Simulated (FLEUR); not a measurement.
# Energy of YbS along an even scaling of the cell

System: YbS (Fm-3m, 2 atoms in the cell).
Method: Kohn-Sham DFT of a periodic cell, BLYP, all-electron, spin-polarised (FLEUR MaX-R8.1 (later development tree)).

The 5 runs differ only in the geometry, by an even scaling of the cell at fixed fractional positions. The structure derives from an entry of the Crystallography Open Database.

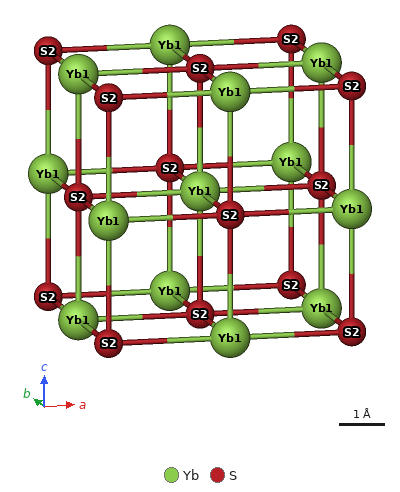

Figure 1. The structure of run 3 (ball-and-stick view of the cell 4 times as large as that of the calculation, set on its symmetry axes, seen slightly off an axis; atoms are numbered from 1 in the order of the input).

**Input of run 3**
```
<?xml version="1.0" encoding="UTF-8" standalone="no"?>
<fleurInput fleurInputVersion="0.39">
   <comment>
      YbS                                                                                                 
   </comment>
   <calculationSetup>
      <cutoffs Kmax="4.76" Gmax="14.7" GmaxXC="14.7" numbands="0"/>
      <scfLoop itmax="60" minDistance="0.00001" maxIterBroyd="15" imix="Anderson" alpha="0.05" precondParam="0.0" spinf="2.0" sdNocoIR="T"/>
      <coreElectrons ctail="T" frcor="F" kcrel="0" coretail_lmax="0"/>
      <xcFunctional name="LibXC" relativisticCorrections="F">
         <LibXCName exchange="gga_x_b88" correlation="gga_c_lyp"/>
      </xcFunctional>
      <magnetism jspins="2"/>
      <soc l_soc="F" theta="0.0" phi="0.0" spav="F"/>
      <expertModes spex="0" secvar="F"/>
      <geometryOptimization l_f="F" forcealpha="1.0" forcemix="BFGS" epsdisp="0.00001" epsforce="0.00001"/>
      <ldaU l_linMix="F" mixParam="0.05" spinf="1.0"/>
   </calculationSetup>
   <cell>
      <bzIntegration valenceElectrons="30.0" mode="hist" fermiSmearingEnergy="0.00183747">
         <kPointListSelection listName="default-1"/>
         <!-- k-points included here -->
         <xi:include xmlns:xi="http://www.w3.org/2001/XInclude" href="kpts.xml"> </xi:include>
      </bzIntegration>
      <!-- symmetry operations included here -->
      <xi:include xmlns:xi="http://www.w3.org/2001/XInclude" href="sym.xml"> </xi:include>
      <bulkLattice scale="1.0000000000">
         <bravaisMatrix>
            <row-1>    0.0000000000000000     5.3639876046770993     5.3639876046770993</row-1>
            <row-2>    5.3639876046770993     0.0000000000000000     5.3639876046770993</row-2>
            <row-3>    5.3639876046770993     5.3639876046770993     0.0000000000000000</row-3>
         </bravaisMatrix>
      </bulkLattice>
   </cell>
   <atomSpecies>
      <species name="Ytterbium 1.001" element="Yb" atomicNumber="70">
         <mtSphere radius="2.66" gridPoints="879" logIncrement="0.015"/>
         <atomicCutoffs lmax="11" lnonsphr="8"/>
         <electronConfig flipSpins="F">
            <coreConfig>(1s1/2) (2s1/2) (2p1/2) (2p3/2) (3s1/2) (3p1/2) (3p3/2) (4s1/2) (3d3/2) (3d5/2) (4p1/2) (4p3/2) (4d3/2) (4d5/2)</coreConfig>
            <valenceConfig>(5s1/2) (5p1/2) (5p3/2) (6s1/2) (4f5/2) (4f7/2)</valenceConfig>
         </electronConfig>
         <energyParameters s="6" p="5" d="5" f="4"/>
         <lo type="SCLO" l="0" n="5" eDeriv="0"/>
         <lo type="HELO" l="1" n="6" eDeriv="0"/>
         <lo type="HELO" l="1" n="6" eDeriv="1"/>
         <lo type="SCLO" l="2" n="5" eDeriv="2"/>
         <lo type="SCLO" l="3" n="4" eDeriv="2"/>
      </species>
      <species name="Sulfur (S)" element="S" atomicNumber="16">
         <mtSphere radius="2.06" gridPoints="705" logIncrement="0.016"/>
         <atomicCutoffs lmax="9" lnonsphr="7"/>
         <electronConfig flipSpins="F">
            <coreConfig>(1s1/2) (2s1/2) (2p1/2) (2p3/2)</coreConfig>
            <valenceConfig>(3s1/2) (3p1/2) (3p3/2)</valenceConfig>
            <stateOccupation state="(3p1/2)" spinUp="0.666667" spinDown="0.666667"/>
            <stateOccupation state="(3p3/2)" spinUp="1.333333" spinDown="1.333333"/>
         </electronConfig>
         <energyParameters s="3" p="3" d="3" f="4"/>
         <lo type="SCLO" l="0" n="3" eDeriv="2"/>
         <lo type="SCLO" l="1" n="3" eDeriv="2"/>
         <lo type="SCLO" l="2" n="3" eDeriv="2"/>
         <lo type="SCLO" l="3" n="4" eDeriv="2"/>
      </species>
   </atomSpecies>
   <atomGroups>
      <atomGroup species="Ytterbium 1.001">
         <relPos label="                   1">1.000/2.000 1.000/2.000 1.000/2.000</relPos>
         <force calculate="T" relaxXYZ="TTT"/>
      </atomGroup>
      <atomGroup species="Sulfur (S)">
         <relPos label="                   2">.0000000000 .0000000000 .0000000000</relPos>
         <force calculate="T" relaxXYZ="TTT"/>
      </atomGroup>
   </atomGroups>
   <output dos="F" band="F" slice="F">
      <checks vchk="F" cdinf="F"/>
      <bandDOS minEnergy="-.5*Htr" maxEnergy="0.5*Htr" sigma="0.015" storeEVData="T"/>
      <vacuumDOS vacdos="F" integ="F" star="F" nstars="0" locx1="0.0" locy1="0.0" locx2="0.0" locy2="0.0" nstm="0" tworkf="0.0"/>
      <unfoldingBand unfoldBand="F" supercellX="1" supercellY="1" supercellZ="1"/>
      <plotting iplot="0" polar="F">
         <plot TwoD="T" vec1="  1.0  0.0  0.0" vec2="  0.0  1.0  0.0" vec3="  0.0  0.0  1.0" zero="  0.0  0.0  0.0" file="plot"/>
      </plotting>
      <chargeDensitySlicing numkpt="0" minEigenval="0.0" maxEigenval="0.0" nnne="0" pallst="F"/>
      <specialOutput eonly="F"/>
      <moessbauerParams electricFieldGradient="T" isomerShift="T" coreHyperfine="T" valenceHyperfine="T"/>
      <magneticCircularDichroism mcd="F" energyLo="-10.0" energyUp="0.0"/>
   </output>
  <!-- We include the file relax.xml here to enable relaxations (see documentation) -->
  <xi:include xmlns:xi="http://www.w3.org/2001/XInclude" href="relax.xml"> <xi:fallback/> </xi:include>
</fleurInput>
```

Command:
```bash
inpgen -f crystal.txt -profile fastHighL; fleur_MPI -warn_only
```

Lattice vectors (Å) and fractional positions of run 3:
```
   0.000000    2.838500    2.838500
   2.838500    0.000000    2.838500
   2.838500    2.838500    0.000000
Yb  0.500000  0.500000  0.500000
S   0.000000  0.000000  0.000000
```

Run 4 has the same physical settings and fractional positions; its lattice vectors (Å) are:
```
   0.000000    2.875853    2.875853
   2.875853    0.000000    2.875853
   2.875853    2.875853    0.000000
```

**Results, with one run withheld**

| run | volume per atom (Å³) | free energy per atom, from the lowest run given (meV) |
| --- | --- | --- |
| 1 | 21.498 | 16.93 |
| 2 | 21.955 | 7.19 |
| 3 | 22.870 | 0.00 |
| 4 | 23.785 | ? |
| 5 | 24.242 | 8.74 |

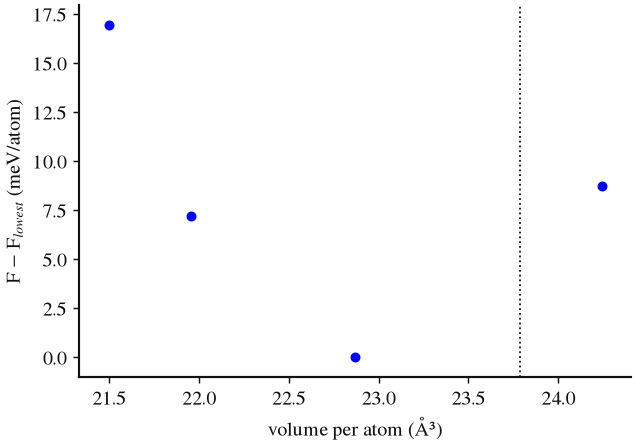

Figure 2. Free energy per atom of the runs given; the dotted line marks run 4.

Fit the runs given and predict run 4.

A quadratic polynomial in V^(−2/3) (the Birch–Murnaghan form), fitted to the 4 runs given, misses them by at most 0.45 meV per atom. With x = V^(−2/3) − 0.12510 Å⁻², it reads F = 0.76062 + 1556.4 x + 5.1863e+05 x² (meV per atom). At run 4 it gives 3.34 meV per atom, and the run itself gives 3.05. The fit has its minimum at 23.013 Å³ per atom, where V d²F/dV² gives 49 GPa: the bulk modulus at this level, since symmetry fixes the shape and the positions.

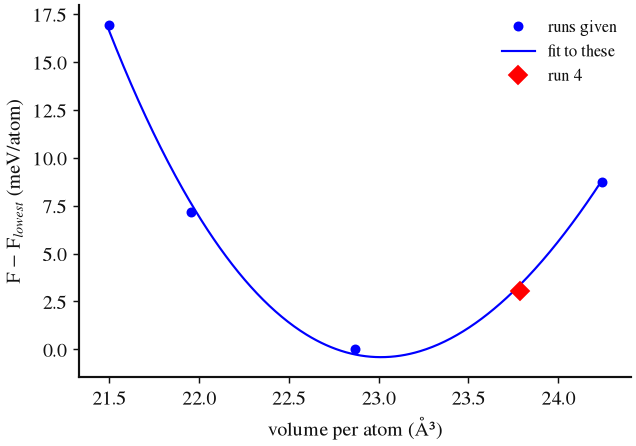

Figure 3. The fit and the withheld run.

**Output (run 4)**
```
Welcome to FLEUR        (www.flapw.de)
      MaX-Release 8.1          (www.max-centre.eu)
 func_ids         131         106         131         106
The functional 'Becke 88' is an exchange functional, it belongs to the 'GGA' family and is defined in the reference(s):
[1] A. D. Becke.,  Phys. Rev. A 38, 3098 (1988)
The functional 'Lee, Yang & Parr' is a correlation functional, it belongs to the 'GGA' family and is defined in the reference(s):
[1] C. Lee, W. Yang, and R. G. Parr.,  Phys. Rev. B 37, 785 (1988)
[2] B. Miehlich, A. Savin, H. Stoll, and H. Preuss.,  Chem. Phys. Lett. 157, 200 (1989)
 Using same functional for VXC and EXC

 ========== k-point set info ==========
 Selected k-point list: default-1
 k-point list type: mesh
 8 x 8 x 8
 Number of k points: 29

 ------------Calculation Setup---------------------------
 Number of MPI-tasks      :            1
 Number of PE/node        :            1
 Number of OMP-threads    :            1
 Most efficient MPI parallelization for:
           1          29
 Additional eigenvalue parallelization possible
 Number of basis functions:          674
 Approximate size of matrices (H+S) per k-point:         0.007 GB
 --------------------------------------------------------

 Iteration:     1   Distance:      40.45345920 me/bohr^3

 Iteration:     2   Distance:      37.03871607 me/bohr^3

 Iteration:     3   Distance:      33.32810901 me/bohr^3

 Iteration:     4   Distance:      10.35750508 me/bohr^3

 Iteration:     5   Distance:      21.74124235 me/bohr^3

 Iteration:     6   Distance:       1.69090259 me/bohr^3

 Iteration:     7   Distance:       0.79497549 me/bohr^3

 Iteration:     8   Distance:       2.12393997 me/bohr^3

 Iteration:     9   Distance:       0.37953724 me/bohr^3

 Iteration:    10   Distance:       0.38771101 me/bohr^3

 Iteration:    11   Distance:       0.10807293 me/bohr^3

 Iteration:    12   Distance:       0.09911966 me/bohr^3

 Iteration:    13   Distance:       0.01204756 me/bohr^3

 Iteration:    14   Distance:       0.00095995 me/bohr^3

 Iteration:    15   Distance:       0.00284555 me/bohr^3

 Iteration:    16   Distance:       0.00147630 me/bohr^3

 Iteration:    17   Distance:       0.00043514 me/bohr^3

 Iteration:    18   Distance:       0.00011186 me/bohr^3

 Iteration:    19   Distance:       0.00003969 me/bohr^3

 Iteration:    20   Distance:       0.00005985 me/bohr^3

 Iteration:    21   Distance:       0.00001196 me/bohr^3

 Iteration:    22   Distance:       0.00000330 me/bohr^3

 ********************************************************************
 Run finished successfully
 Stop message:
   all done
 ********************************************************************
```

Timing: 5 timed runs behind this (BLYP equation of state; inputs of 2 atoms) needed 2.5 to 3.3 min of wall time each (median 2.9 min), on one thread of Arm Neoverse V1. The hosts were shared with other jobs.
